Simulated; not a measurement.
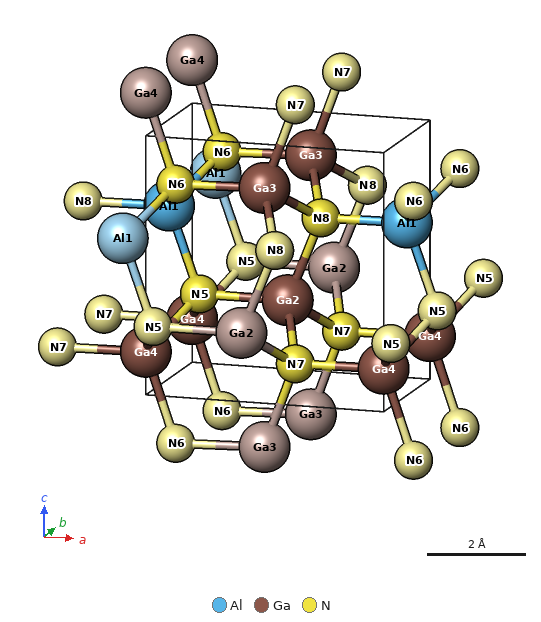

**Figure 1.** The structure as given in the input (ball-and-stick view of the cell of the calculation, seen slightly off an axis; neighbours outside the cell are drawn fainter; atoms are numbered from 1 in the order of the input). Near neighbours in the crystal (not all of them lie inside the picture): Al has 4 N at 1.86 to 1.94 Å; Ga has 4 N at 1.91 to 2.00 Å; N has 1 Al at 1.86 to 1.94 Å and 3 Ga at 1.91 to 1.97 Å; N has 2 Al at 1.90 Å and 2 Ga at 1.92 to 2.00 Å; N has 4 Ga at 1.91 to 1.96 Å.

**AlGa3N4: a failed or faulty run and its cure**

System: AlGa3N4 (8 atoms in the cell).
Method of the first run: DFT, PBEsol, plane waves, PAW, no spin polarisation.

The structure derives from a Materials Project entry. Some settings of this run were made unusual or wrong on purpose. Text and figures count atoms from 1; the logs count them from 0 in places.

## The input, the first run
```yaml
crystal:
  lattice:
    - [5.1423512025, 0.0, 0.0001215039]
    - [0.0, 3.1649848011, 0.0]
    - [-0.0035856884, 0.0, 5.478494138]
  atoms:
    - { symbol: Al, position: [0.0006034235, 0.5, 0.6673576246] }
    - { symbol: Ga, position: [0.4991167026, 0.5, 0.3349195796] }
    - { symbol: Ga, position: [0.499027384, 0.0, 0.8315570006] }
    - { symbol: Ga, position: [0.9998617813, 0.0, 0.1661805284] }
    - { symbol: "N", position: [0.1275807359, 0.5, 0.3347972504] }
    - { symbol: "N", position: [0.125557962, 0.0, 0.8210758946] }
    - { symbol: "N", position: [0.6283556215, 0.0, 0.1609161222] }
    - { symbol: "N", position: [0.6391443284, 0.5, 0.6619963408] }
basis:
  ecutwfc: "50 eV"
kpoints:
  mp_grid: { grid: [6, 8, 6] }
hamiltonian:
  xc: pbesol
scf:
  occupations: { method: gaussian, width: 0.05 }
  max_iter: 75
output:
  forces: true
  eigenvalues: true
  stress: true
```

Launched with:
```bash
dft run input.yaml --threads 2 --pin off --max-ram 5120MiB --backend cpu --events-out ev --progress --plain --runs-dir out
```

Hardware: 2 threads of Intel Xeon @ 2.50GHz (Skylake/Cascade Lake), 189 GiB of memory available, shared host.

## Output, shortened to warnings, some set-up lines, iterations and results (the first run)
```
Warning: basis.ecutwfc = 50 eV is below the records' recommended 420 eV, and the density's cutoff is lower with it unless basis.ecutrho_ratio is high enough to keep the records' density cutoff: compare with a run at a higher cutoff
Basis set: ecut = 50 eV, 69 PW (Γ), exchange–correlation on 24×16×30 points (8 copies of the dense FFT grid, shifted against one another)
Symmetry: 2 space group operations
k-points: 100 of 288 (time reversal used)
Initial density: superposition of atomic densities (neutral atoms: chi_scale 0, normalization atom), corrected by the library's trained network
[...]
SCF iter   1: F=—  HF=-12431.725042 eV  |F-HF|=—  |Δ(HF+E_count)|=         —  Δρ=1.95e0  dr2=2.22e3  ethr=1.77e-3  ⟨swp⟩=1.0  Hψ=7132  notcnv=0
SCF iter   2: F=—  HF=-11005.280988 eV  |F-HF|=—  |Δ(HF+E_count)|=    1.43e3  Δρ=1.79e-1  dr2=5.21e1  ethr=1.77e-3  ⟨swp⟩=7.0  Hψ=22211  notcnv=0  defer=199
SCF iter   3: F=—  HF=-10987.860119 eV  |F-HF|=—  |Δ(HF+E_count)|=    1.74e1  Δρ=4.57e-2  dr2=4.55e0  ethr=1.77e-3  ⟨swp⟩=5.3  Hψ=10713  notcnv=0  defer=200
SCF iter   4: F=—  HF=-10986.445747 eV  |F-HF|=—  |Δ(HF+E_count)|=    1.41e0  Δρ=1.69e-2  dr2=7.19e-1  ethr=1.77e-3  ⟨swp⟩=4.5  Hψ=8706  notcnv=0  defer=192
SCF iter   5: F=—  HF=-10986.222727 eV  |F-HF|=—  |Δ(HF+E_count)|=   2.23e-1  Δρ=5.19e-3  dr2=6.01e-2  ethr=1.16e-3  ⟨swp⟩=3.8  Hψ=6877  notcnv=0  defer=194
SCF iter   6: F=—  HF=-10986.204916 eV  |F-HF|=—  |Δ(HF+E_count)|=   1.78e-2  Δρ=1.44e-3  dr2=5.25e-3  ethr=9.69e-5  ⟨swp⟩=2.7  Hψ=5600  notcnv=0  defer=197
SCF iter   7: F=—  HF=-10986.203029 eV  |F-HF|=—  |Δ(HF+E_count)|=   1.89e-3  Δρ=3.79e-4  dr2=1.96e-4  ethr=8.47e-6  ⟨swp⟩=2.2  Hψ=5092  notcnv=0  defer=195
SCF iter   8: F=—  HF=-10986.202965 eV  |F-HF|=—  |Δ(HF+E_count)|=   6.38e-5  Δρ=7.79e-5  dr2=1.30e-5  ethr=3.17e-7  ⟨swp⟩=2.2  Hψ=6096  notcnv=0  defer=195
SCF iter   9: F=—  HF=-10986.588409 eV  |F-HF|=—  |Δ(HF+E_count)|=   3.85e-1  Δρ=1.41e-4  dr2=1.68e-5  ethr=2.09e-8  ⟨swp⟩=3.1  Hψ=9158  notcnv=0  defer=195
SCF iter  10: F=—  HF=-10986.588406 eV  |F-HF|=—  |Δ(HF+E_count)|=   2.67e-6  Δρ=9.25e-5  dr2=7.23e-6  ethr=2.09e-8  ⟨swp⟩=1.0  Hψ=3715  notcnv=0  defer=195
SCF iter  11: F=-10986.588405 eV  HF=-10986.588405 eV  |F-HF|=3.71e-8  |Δ(HF+E_count)|=   1.92e-6  Δρ=5.47e-6  dr2=5.28e-8  ethr=1.61e-10  ⟨swp⟩=12.3  Hψ=22394  notcnv=0
SCF 1 converged in 11 iterations: F = -10986.588405 eV  dr2 = 5.28e-8
SCF converged after 11 iterations
Free energy (F): -10986.588405 eV
Harris-Foulkes:  -10986.588405 eV  (|F-HF|=3.71e-8)
Internal energy: -10986.586137 eV  (E = F + TS)
E sigma→0 (E₀):  -10986.587271 eV
Entropy (-TS):   -0.002268 eV (-0.283 meV/atom)
Fermi energy:    14.824396 eV
--- Per-component energies (eV) ---
  E_band       = -145.612682
  E_kinetic    = 1465.956721
  E_local      = -2053.474064  (includes V_loc(G=0)·N_el)
  E_nonlocal   = 426.385486
  E_hartree    = 571.299803
  E_xc         = -820.123408
  E_vxc        = -936.517671  (∫ρ·V_xc dr)
  E_paw        = -5774.825156  (= ΣΔE_a)
  E_vpaw       = -171.975840  (= ΣTr[D̂ρ^β])
  E_aug_tail   = -18.588292  (compensation charges beyond the density's cutoff)
  E_ewald      = -4785.937694
  E_core_change = 2.720468  (= ΣΔE_core)
  E_smearing   = -0.002268  (= −TS)
  E_closure    = -0.000000  (closes the sum)
  Σ components = -10986.588405   (vs F -10986.588405, Δ=0.00e0)
--- Forces (eV/Å), atoms counted from 1 ---
  atom   1  Al     2.61242140     0.00000000     0.26872634
  atom   2  Ga     3.09822608    -0.00000000    -6.57078586
  atom   3  Ga     2.36064376     0.00000000     1.06854090
  atom   4  Ga     3.72544344    -0.00000000    -5.35363669
  atom   5  N      5.18636695    -0.00000000   -17.46821467
  atom   6  N     11.34257092     0.00000000    22.86634845
  atom   7  N     -4.33798026     0.00000000     3.44586712
  atom   8  N    -23.98064879     0.00000000     1.75863869
  max |Σ_I F_I| component: 1.55e-2 eV/Å
--- Stress (GPa, compression-positive) ---
     -432.015405       0.000000      14.118503
        0.000000    -511.020168      -0.000000
       14.118495      -0.000000    -502.142367
  P = ⅓ Tr σ = -481.7260 GPa (-4817.260 kbar)
```

What should be changed in this input?

Answer. This input holds a deliberate fault: a cutoff far too low (`basis.ecutwfc`). The plane-wave basis is far from complete, so energies, forces and above all the stress are wrong. The run converged all the same; its numbers are those of the faulty input and shouldn't be used. Warnings of the run: the cutoff is below the recommended one.

A run of the same system that converges differs from this input as follows (lines with − go, lines with + come):
```diff
-  ecutwfc: "50 eV"
+  ecutwfc: 420
-  max_iter: 75
```

## Output, shortened to warnings, some set-up lines, iterations and results (the second run)
```
Basis set: ecut = 420 eV, 1749 PW (Γ), exchange–correlation on 72×48×80 points (8 copies of the dense FFT grid, shifted against one another)
Symmetry: 2 space group operations
k-points: 100 of 288 (time reversal used)
Initial density: superposition of atomic densities (neutral atoms: chi_scale 0, normalization atom), corrected by the library's trained network
[...]
SCF iter   1: F=—  HF=-13274.444410 eV  |F-HF|=—  |Δ(HF+E_count)|=         —  Δρ=1.23e-2  dr2=1.34e-1  ethr=1.77e-3  ⟨swp⟩=6.2  Hψ=15692  notcnv=0  defer=3
SCF iter   2: F=—  HF=-13274.406241 eV  |F-HF|=—  |Δ(HF+E_count)|=   3.82e-2  Δρ=1.90e-3  dr2=3.45e-3  ethr=2.17e-4  ⟨swp⟩=2.0  Hψ=6081  notcnv=0  defer=307
SCF iter   3: F=—  HF=-13274.405704 eV  |F-HF|=—  |Δ(HF+E_count)|=   5.37e-4  Δρ=9.19e-4  dr2=7.66e-4  ethr=5.57e-6  ⟨swp⟩=2.8  Hψ=6306  notcnv=0  defer=207
SCF iter   4: F=—  HF=-13274.405637 eV  |F-HF|=—  |Δ(HF+E_count)|=   6.64e-5  Δρ=2.45e-4  dr2=5.09e-5  ethr=1.24e-6  ⟨swp⟩=3.0  Hψ=7124  notcnv=0  defer=207
SCF iter   5: F=—  HF=-13274.405627 eV  |F-HF|=—  |Δ(HF+E_count)|=   1.02e-5  Δρ=1.16e-4  dr2=9.85e-6  ethr=8.21e-8  ⟨swp⟩=2.0  Hψ=6670  notcnv=0  defer=207
SCF iter   6: F=—  HF=-13274.405629 eV  |F-HF|=—  |Δ(HF+E_count)|=   2.04e-6  Δρ=3.72e-5  dr2=1.44e-6  ethr=1.59e-8  ⟨swp⟩=2.4  Hψ=6578  notcnv=0  defer=207
SCF iter   7: F=-13274.405629 eV  HF=-13274.405629 eV  |F-HF|=2.43e-9  |Δ(HF+E_count)|=   2.44e-7  Δρ=1.01e-5  dr2=8.67e-8  ethr=1.61e-10  ⟨swp⟩=7.3  Hψ=18151  notcnv=0
SCF 1 converged in 7 iterations: F = -13274.405629 eV  dr2 = 8.67e-8
SCF converged after 7 iterations
Free energy (F): -13274.405629 eV
Harris-Foulkes:  -13274.405629 eV  (|F-HF|=2.43e-9)
Internal energy: -13274.405629 eV  (E = F + TS)
E sigma→0 (E₀):  -13274.405629 eV
Fermi energy:    10.224467 eV
--- Per-component energies (eV) ---
  E_band       = -18.594453
  E_kinetic    = 898.991636
  E_local      = -6609.848885  (includes V_loc(G=0)·N_el)
  E_nonlocal   = 1482.296033
  E_hartree    = 3026.963343
  E_xc         = -483.798585
  E_vxc        = -509.114264  (∫ρ·V_xc dr)
  E_paw        = -6805.792086  (= ΣΔE_a)
  E_vpaw       = -1334.835527  (= ΣTr[D̂ρ^β])
  E_aug_tail   = 0.000141  (compensation charges beyond the density's cutoff)
  E_ewald      = -4785.937694
  E_core_change = 2.720468  (= ΣΔE_core)
  E_smearing   = -0.000000  (= −TS)
  E_closure    = -0.000000  (closes the sum)
  Σ components = -13274.405629   (vs F -13274.405629, Δ=0.00e0)
--- Forces (eV/Å), atoms counted from 1 ---
  atom   1  Al     0.60721949    -0.00000000    -0.37530951
  atom   2  Ga     0.53486497    -0.00000000    -0.34762197
  atom   3  Ga     0.49809437    -0.00000000    -0.36027885
  atom   4  Ga     0.48597401    -0.00000000    -0.29577000
  atom   5  N     -0.53441212     0.00000000     0.36640451
  atom   6  N     -0.48780776     0.00000000     0.29904039
  atom   7  N     -0.52082730     0.00000000     0.37439957
  atom   8  N     -0.58310546     0.00000000     0.33915227
  max |Σ_I F_I| component: 1.64e-5 eV/Å
--- Stress (GPa, compression-positive) ---
        3.531425       0.000000       1.155797
        0.000000      -1.501979       0.000000
        1.155808       0.000000      -1.335658
  P = ⅓ Tr σ = 0.2313 GPa (2.313 kbar)
```

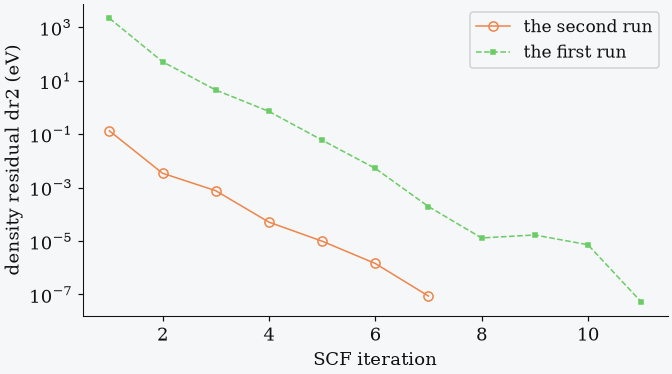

**Figure 2.** Convergence of the two runs: density residual dr2 against the SCF iteration. The second run takes 7 iterations in all, and the first run takes 11.

## The two runs side by side

| quantity | the first run | the second run |
| --- | --- | --- |
| outcome | converged | converged |
| free energy per atom (eV) | −1373.3236 | −1659.3007 |
| gap on the mesh (eV) | 0.00 | 2.29 |
| pressure (GPa) | −481.73 | 0.23 |
| largest force (eV/Å) | 25.525 | 0.714 |
| SCF iterations | 11 | 7 |
| irreducible k-points | 100 | 100 |
| plane waves at Γ | 69 | 1749 |
| wall time (shared host) | 6.8 s | 37 s |

The free energy of the second run is 285977.2 meV per atom lower, which comes mainly from the change of cutoff or grids; a solver setting shouldn't move a converged energy. A gap of 2.29 eV opens on the mesh, where the first run has none. The pressure goes from −481.73 to 0.23 GPa. The largest force goes from 25.525 to 0.714 eV/Å. More plane waves can only lower the energy of a fixed Hamiltonian, so the higher cutoff gives the lower value. The lower cutoff gives the lower pressure, as an incomplete plane-wave basis does (Pulay stress). The SCF takes 7 iterations against 11. The plane waves at Γ go from 69 to 1749. On the same kind of shared host the second run took about 5.4 times as long.
